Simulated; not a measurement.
## BN: 6 runs along one coordinate

System: BN (2 atoms in the cell).
Method: DFT PBE, scalar-relativistic, plane waves, PAW, no spin polarisation.

The 6 runs differ only in the geometry, by an even scaling of the cell at fixed fractional positions. The structure comes from a database or a generator, so it may or may not be a known phase.

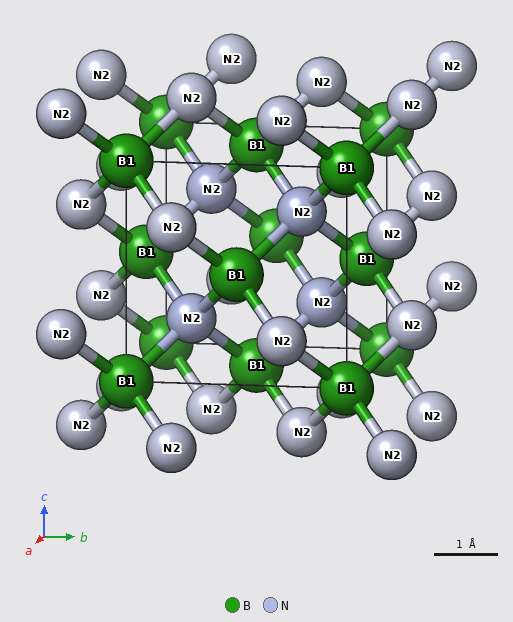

Figure 1. The structure of run 4 (ball-and-stick view of the cell 4 times as large as that of the calculation, set on its symmetry axes, seen slightly off an axis; neighbours outside the cell are drawn fainter; atoms are numbered from 1 in the order of the input).

## Input of run 4
```yaml
crystal:
  lattice:
    - [0.0, 1.7940190518, 1.7940190518]
    - [1.7940190518, 0.0, 1.7940190518]
    - [1.7940190518, 1.7940190518, 0.0]
  atoms:
    - { symbol: B, position: [0.0, 0.0, 0.0] }
    - { symbol: "N", position: [0.25, 0.25, 0.25] }
basis:
  ecutwfc: 420
kpoints:
  mp_grid: { grid: [12, 12, 12] }
hamiltonian:
  xc: pbe
scf:
  occupations: { method: gaussian, width: 0.02 }
output:
  forces: true
  stress: true
  eigenvalues: true
```

Command:
```bash
dft run input.yaml --threads 1 --pin off --max-ram 2560MiB --backend cpu --events-out ev --progress --plain --runs-dir out
```

Run 5 differs from it as follows:
```diff
-    - [0.0, 1.7940190518, 1.7940190518]
-    - [1.7940190518, 0.0, 1.7940190518]
-    - [1.7940190518, 1.7940190518, 0.0]
+    - [0.0, 1.8302716282, 1.8302716282]
+    - [1.8302716282, 0.0, 1.8302716282]
+    - [1.8302716282, 1.8302716282, 0.0]
```

## Results, with one run withheld

```csv
run,volume per atom (Å³),"free energy per atom, from the lowest run given (meV)",pressure (GPa),gap on the mesh (eV)
1,5.238,114.62,60.00,4.59
2,5.417,58.24,41.65,4.56
3,5.595,20.84,25.76,4.53
4,5.774,0.00,11.98,4.49
5,6.131,?,?,?
6,6.548,52.81,−29.64,4.35
```

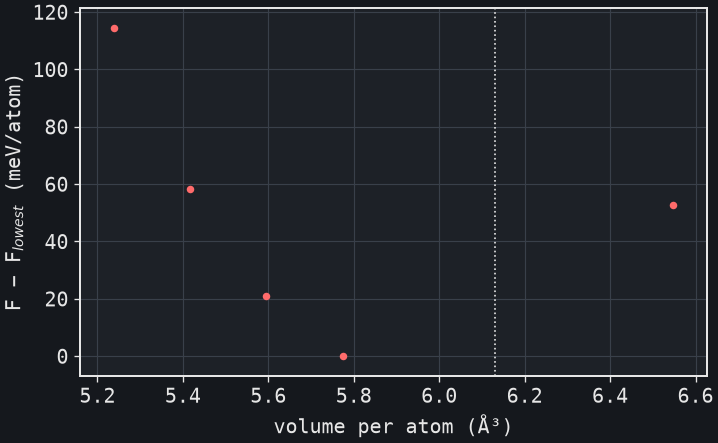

Figure 2. Free energy per atom of the runs given; the dotted line marks run 5.

What should run 5 give?

A cubic polynomial in V^(−2/3) (the Birch–Murnaghan form), fitted to the 5 runs given, misses them by at most 0.08 meV per atom. With x = V^(−2/3) − 0.31390 Å⁻², it reads F = 8.3345 + 3147.7 x + 1.6463e+05 x² − 1.0691e+05 x³ (meV per atom). At run 5 it gives −0.75 meV per atom, and the run itself gives −0.59. The slope of the fit gives a pressure −dF/dV of −10.35 GPa there, and the run prints −10.38 GPa. The fit has its minimum at 5.954 Å³ per atom, where V d²F/dV² gives 372 GPa: the bulk modulus at this level, since symmetry fixes the shape and the positions. The gap on the mesh goes, without turning, from 4.59 eV in run 1 to 4.35 eV in run 6; run 5 has 4.43 eV. These are gaps of this functional on this mesh, which can miss the band edges; they aren't the measured gap.

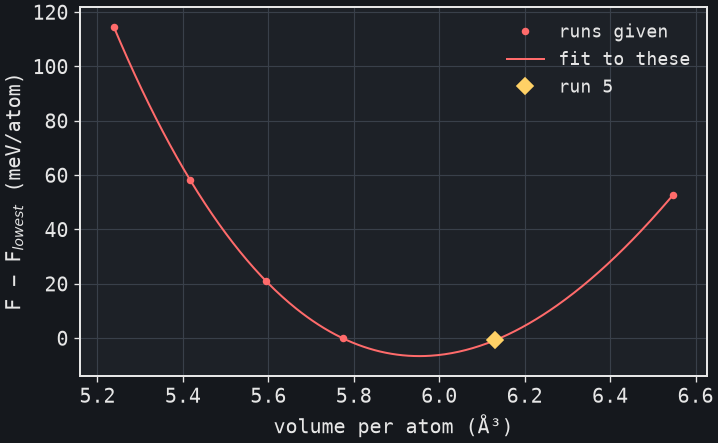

Figure 3. The fit and the withheld run.

## Output, shortened to warnings, some set-up lines, iterations and results (run 5)
```
Basis set: ecut = 420 eV, 259 PW (Γ), exchange–correlation on 36×36×36 points (8 copies of the dense FFT grid, shifted against one another)
Symmetry: 24 space group operations
k-points: 72 of 1728 (time reversal used)
Initial density: superposition of atomic densities (neutral atoms: chi_scale 0, normalization atom), corrected by the library's trained network
[...]
SCF iter   1: F=—  HF=-542.263941 eV  |F-HF|=—  |Δ(HF+E_count)|=         —  Δρ=1.82e-3  dr2=2.42e-4  ethr=1.77e-3  ⟨swp⟩=4.9  Hψ=3701  notcnv=0
SCF iter   2: F=—  HF=-542.264011 eV  |F-HF|=—  |Δ(HF+E_count)|=   7.00e-5  Δρ=9.06e-4  dr2=3.11e-5  ethr=3.03e-6  ⟨swp⟩=2.3  Hψ=1423  notcnv=0
SCF iter   3: F=—  HF=-542.264041 eV  |F-HF|=—  |Δ(HF+E_count)|=   2.95e-5  Δρ=4.32e-4  dr2=6.34e-6  ethr=3.89e-7  ⟨swp⟩=2.0  Hψ=774  notcnv=0
SCF iter   4: F=—  HF=-542.264054 eV  |F-HF|=—  |Δ(HF+E_count)|=   1.32e-5  Δρ=1.46e-4  dr2=6.90e-7  ethr=7.92e-8  ⟨swp⟩=2.0  Hψ=856  notcnv=0
SCF iter   5: F=-542.264056 eV  HF=-542.264056 eV  |F-HF|=6.77e-8  |Δ(HF+E_count)|=   1.81e-6  Δρ=2.77e-5  dr2=2.44e-8  ethr=8.63e-9  ⟨swp⟩=2.8  Hψ=903  notcnv=0
SCF iter   6: F=-542.264056 eV  HF=-542.264056 eV  |F-HF|=5.77e-10  |Δ(HF+E_count)|=   7.14e-8  Δρ=2.62e-6  dr2=2.37e-10  ethr=3.05e-10  ⟨swp⟩=2.1  Hψ=1907  notcnv=0
SCF 1 converged in 6 iterations: F = -542.264056 eV  dr2 = 2.37e-10
SCF converged after 6 iterations
Free energy (F): -542.264056 eV
Harris-Foulkes:  -542.264056 eV  (|F-HF|=5.77e-10)
Internal energy: -542.264056 eV  (E = F + TS)
E sigma→0 (E₀):  -542.264056 eV
Fermi energy:    12.799791 eV
--- Per-component energies (eV) ---
  E_band       = 23.169273
  E_kinetic    = 183.421024
  E_local      = -178.994756  (includes V_loc(G=0)·N_el)
  E_nonlocal   = 56.283183
  E_hartree    = 50.087901
  E_xc         = -92.900697
  E_vxc        = -115.513072  (∫ρ·V_xc dr)
  E_paw        = -206.235063  (= ΣΔE_a)
  E_vpaw       = -22.202886  (= ΣTr[D̂ρ^β])
  E_aug_tail   = 0.000100  (compensation charges beyond the density's cutoff)
  E_ewald      = -353.925748
  E_smearing   = -0.000000  (= −TS)
  E_closure    = -0.000000  (closes the sum)
  Σ components = -542.264056   (vs F -542.264056, Δ=0.00e0)
--- Forces (eV/Å), atoms counted from 1 ---
  atom   1  B      0.00000000    -0.00000000     0.00000000
  atom   2  N     -0.00000000     0.00000000    -0.00000000
  max |Σ_I F_I| component: 6.94e-16 eV/Å
--- Stress (GPa, compression-positive) ---
      -10.377405       0.000000      -0.000000
       -0.000000     -10.377405       0.000000
       -0.000000       0.000000     -10.377405
  P = ⅓ Tr σ = -10.3774 GPa (-103.774 kbar)
```

Cost: 6 timed runs behind this (PBE single point; inputs of 2 atoms) needed 0.8 to 0.82 s of wall time each (median 0.81 s), on one thread of Arm Neoverse V2. The hosts were shared, and the program was a development build.
